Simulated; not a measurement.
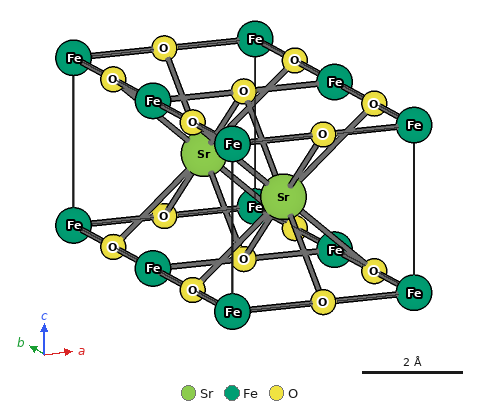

Drawn in the ball-and-stick manner and seen slightly off an axis. The wireframe shows the simulation cell.

```cif
data_structure
_symmetry_space_group_name_H-M 'P 1'
_symmetry_Int_Tables_number 1
_cell_length_a 3.9854
_cell_length_b 7.9708
_cell_length_c 3.4699
_cell_angle_alpha 90.000
_cell_angle_beta 90.000
_cell_angle_gamma 90.000
_cell_volume 110.23
loop_
_atom_site_label
_atom_site_type_symbol
_atom_site_fract_x
_atom_site_fract_y
_atom_site_fract_z
_atom_site_occupancy
Sr1 Sr 0.50000 0.25000 0.50000 1
Sr2 Sr 0.50000 0.75000 0.50000 1
Fe1 Fe 0.00000 0.00000 0.00000 1
Fe2 Fe 0.00000 0.50000 0.00000 1
O1 O 0.50000 0.00000 0.00000 1
O2 O 0.50000 0.50000 0.00000 1
O3 O 0.00000 0.25000 0.00000 1
O4 O 0.00000 0.75000 0.00000 1
```

Results below were computed with DFT, PAW plane waves, r2SCAN+U; the settings were 500 eV cutoff, k-mesh 5×3×5, Fermi-Dirac smearing of 0.1 eV, U_eff = 5.14 eV on Fe d, collinear spins.

Describe the magnetic solution.

In the lowest state found: antiferromagnetic (within this cell). Site moments: 1 Fe +3.4 μB and 1 Fe −3.4 μB. The net spin moment of the whole cell is 0.0 μB.

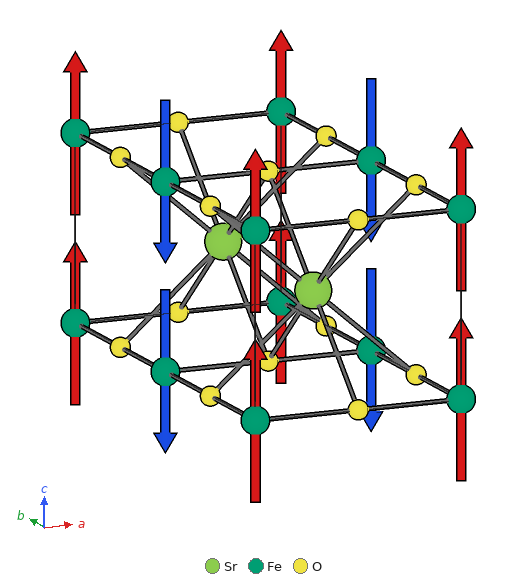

Arrows are the site magnetic moments above 0.25 μB (those induced on non-metal atoms are left out); longer means larger, and red and blue are up and down (without spin-orbit coupling the axis itself is arbitrary).

The geometry is that of a structure as deposited in the Crystallography Open Database, scaled to 99.6 % of the listed volume, without relaxation. It was the input of a calculation with the program.

Timing: the run behind this (8 atoms in its input) needed 68 s of wall time on one thread (processor not recorded). The program was a development build.
